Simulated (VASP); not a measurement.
# Energy of Al2Cu along an even scaling of the cell

System: Al2Cu (3 atoms in the cell).
Method: Kohn-Sham DFT of a periodic cell, PBEsol, VASP PAW PBE potentials, recommended, no spin polarisation (VASP 6.6.1).

The 7 runs differ only in the geometry, by an even scaling of the cell at fixed fractional positions. The structure derives from a Materials Project entry.

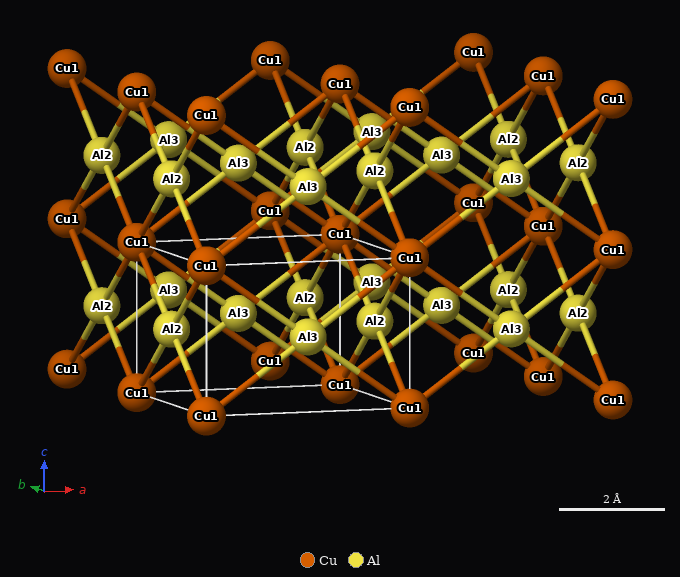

Figure 1. The structure of run 4 (ball-and-stick view of the cell of the calculation, repeated 2 × 2 × 2, seen slightly off an axis; atoms are numbered from 1 in the order of the input).

### INCAR of run 4
```
SYSTEM = Al2Cu
PREC = Accurate ; ENCUT = 520
EDIFF = 1E-7 ; ISMEAR = -1
SIGMA = 0.05 ; LREAL = .FALSE.
LASPH = .TRUE. ; NELM = 80
ALGO = Normal ; ISIF = 2
LWAVE = .FALSE. ; LCHARG = .FALSE.
GGA = PS ; NBANDS = 16
```

### KPOINTS of run 4
```
regular mesh
0
G
  7 7 9
  0 0 0
```

### POSCAR of run 4
```
Al2Cu
1.0
    4.1051820000      0.0000000000      0.0000000000
    0.0000000000      4.1051820000      0.0000000000
    0.0000000000      0.0000000000      2.8913130000
Cu Al
1 2
Direct
    0.0000000000      0.0000000000      0.0000000000
    0.0000000000      0.5000000000      0.5000000000
    0.5000000000      0.0000000000      0.5000000000
```

Command:
```bash
cat potpaw_PBE.64/Cu/POTCAR potpaw_PBE.64/Al/POTCAR > POTCAR
mpirun -np 1 vasp_std > vasp.out
```

Run 2 differs from it as follows:
```diff
-    4.1051820000      0.0000000000      0.0000000000
-    0.0000000000      4.1051820000      0.0000000000
-    0.0000000000      0.0000000000      2.8913130000
+    4.0496997663      0.0000000000      0.0000000000
+    0.0000000000      4.0496997663      0.0000000000
+    0.0000000000      0.0000000000      2.8522364125
```

### Results, with one run withheld

```tsv
run	volume per atom (Å³)	free energy per atom, from the lowest run given (meV)	pressure (GPa)
1	15.267	7.59	4.09
2	15.592	?	?
3	15.917	0.00	−0.33
4	16.242	2.41	−2.10
5	16.567	8.34	−3.81
6	16.892	17.42	−5.27
7	17.216	29.29	−6.58
```

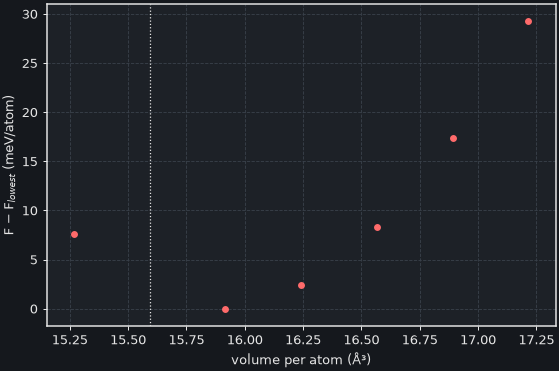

Figure 2. Free energy per atom of the runs given; the dotted line marks run 2.

Estimate the energy of run 2 from the others.

A cubic polynomial in V^(−2/3) (the Birch–Murnaghan form), fitted to the 6 runs given, misses them by at most 0.01 meV per atom. With x = V^(−2/3) − 0.15537 Å⁻², it reads F = 3.6559 − 2503.4 x + 4.2322e+05 x² + 8.2175e+05 x³ (meV per atom). At run 2 it gives 1.57 meV per atom, and the run itself gives 1.56. The slope of the fit gives a pressure −dF/dV of 1.83 GPa there, and the run prints 1.75 GPa. The two needn't agree exactly: the fit is approximate, and the printed stress carries an error of its own. The fit has its minimum at 15.877 Å³ per atom, where V d²F/dV² gives 96.8 GPa. Cell shape and fractional positions are held, so this is the stiffness under even scaling; the relaxed bulk modulus wasn't computed.

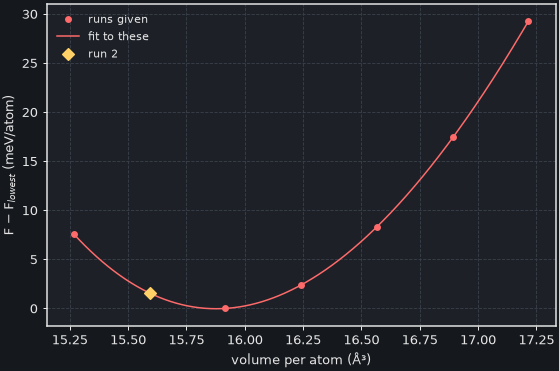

Figure 3. The fit and the withheld run.

### OSZICAR and lines of OUTCAR (run 2)
```
N       E                     dE             d eps       ncg     rms          rms(c)
DAV:   1     0.621402634103E+02    0.62140E+02   -0.69763E+03  1608   0.112E+03
DAV:   2    -0.121043428116E+02   -0.74245E+02   -0.65886E+02  1728   0.205E+02
DAV:   3    -0.149072643874E+02   -0.28029E+01   -0.27203E+01  2168   0.447E+01
DAV:   4    -0.149682971293E+02   -0.61033E-01   -0.61011E-01  1920   0.559E+00
DAV:   5    -0.149712105373E+02   -0.29134E-02   -0.29133E-02  2504   0.139E+00    0.145E+01
DAV:   6    -0.167024286293E+02   -0.17312E+01   -0.36746E+01  1848   0.211E+02    0.116E+01
DAV:   7    -0.126967645182E+02    0.40057E+01   -0.10189E+01  2016   0.844E+01    0.209E+00
DAV:   8    -0.126308864191E+02    0.65878E-01   -0.13421E+00  2424   0.336E+01    0.226E+00
DAV:   9    -0.125569686514E+02    0.73918E-01   -0.26295E-01  2024   0.168E+01    0.228E-01
DAV:  10    -0.125595213757E+02   -0.25527E-02   -0.18437E-02  2488   0.381E+00    0.315E-01
DAV:  11    -0.125578262983E+02    0.16951E-02   -0.97074E-03  2152   0.350E+00    0.121E-01
DAV:  12    -0.125575572998E+02    0.26900E-03   -0.82302E-04  2360   0.854E-01    0.284E-02
DAV:  13    -0.125575453136E+02    0.11986E-04   -0.50605E-05  2592   0.161E-01    0.864E-03
DAV:  14    -0.125575446242E+02    0.68938E-06   -0.71645E-06  2432   0.792E-02    0.448E-03
DAV:  15    -0.125575445257E+02    0.98566E-07   -0.69324E-07  2152   0.182E-02
   1 F= -.12557545E+02 E0= -.12551826E+02  d E =-.114368E-01
[... from OUTCAR:]
  free energy    TOTEN  =       -12.55754453 eV
  energy without entropy =      -12.54610771  energy(sigma->0) =      -12.55182612
 E-fermi :   7.5009     XC(G=0): -10.6561     alpha+bet :-13.8843
  free  energy   TOTEN  =       -12.5575445257 eV
  energy  without entropy=      -12.5461077059  energy(sigma->0) =      -12.55182612
```

Wall times with 3 atoms in the input: PBEsol equation of state (5 runs), 14 to 17 s each; PBEsol single point, 15 s. They ran on one MPI rank of Intel Xeon Platinum 8559C (Emerald Rapids). The times give a sense of scale, and aren't a controlled comparison. The hosts were shared with other jobs, which can slow a run.
